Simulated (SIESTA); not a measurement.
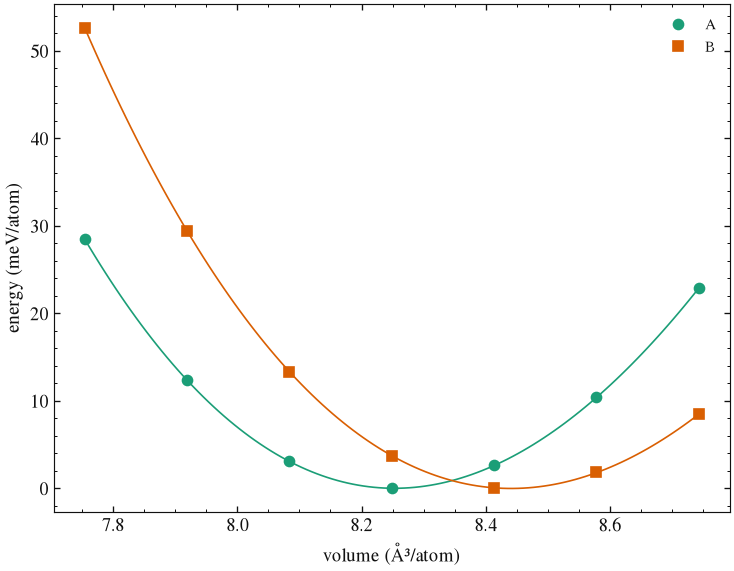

The figure compares two calculations of the energy against volume, each curve from its own zero. The first is for BN, space group P1 (No. 1).

The cell holds 2 atoms.

How it was computed, with SIESTA 5.4.2: DFT in numerical atomic orbitals with pseudopotentials, no spin polarisation; energies at scaled volumes of the given cell, shape and fractions fixed, counted from the fit's minimum, third-order Birch-Murnaghan fit. Level: PBEsol.

| setting | value |
| --- | --- |
| k mesh | 13×13×9 |
| occupations | Fermi–Dirac |
| smearing width | 0.05 eV |
| potentials | PseudoDojo 0.4 standard, converted to PSML, two zetas on semicore shells |
| program settings | basis DZP, mesh cutoff 800 Ry |

In the second, the level changes from PBEsol to LDA.

Which of A and B is the second calculation, and what did the change do?

Answer. A. The equilibrium volume falls from 8.44 to 8.25 Å³/atom (−2.3 %) and the bulk modulus rises from 265 to 275 GPa (+3.8 %).

For both, limits of the calculation: mulliken charges of long orbitals; the atomic fractions, and in a volume scan the shape, are frozen while scaling, which makes layered, chain and framework solids too stiff.

V0 and the bulk modulus come from third-order Birch–Murnaghan fits.

Wall time of the runs with 2 atoms in the input: LDA single point (7 runs), 77 s to 2.1 min each; PBEsol single point (7 runs), 87 s to 2.1 min each; LDA equation of state, 11 min; PBEsol equation of state, 12 min. They ran on one thread of Intel Xeon Platinum 8375C (Ice Lake). Each time covers all that its run computed. The hosts were shared with other jobs, which can slow a run.
